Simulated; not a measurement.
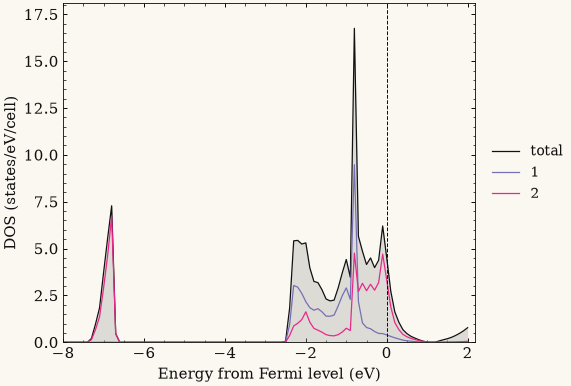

Density of states. Energies are counted from the Fermi level. The partial curves are projected on Löwdin-orthogonalised atomic shells; they sum to less than the total at higher energies, where shells without a projector contribute.

The material is Ca₃GeN, space group Pm-3m (No. 221), 5 atoms in the cell.

DFT PBE, spin-orbit coupling, plane waves, PAW, 8×8×8 k mesh, 420 eV cutoff, Gaussian smearing of 0.1 eV.

Question: Assign each number in the legend. The candidates: Ge, N.

Answer: 1 is N; 2 is Ge.

Question: Metal or insulator, and how many states lie at the Fermi level?

Answer: It is a metal. The density of states at the Fermi level isn't well fixed here: it changes fast, and within 0.3 eV it runs from 1.1 to 6.2 per eV and cell.

The PBE single point with spin-orbit coupling behind this (5 atoms in its input) took 2.2 min of wall time on one thread (processor not recorded). The program was a development build.
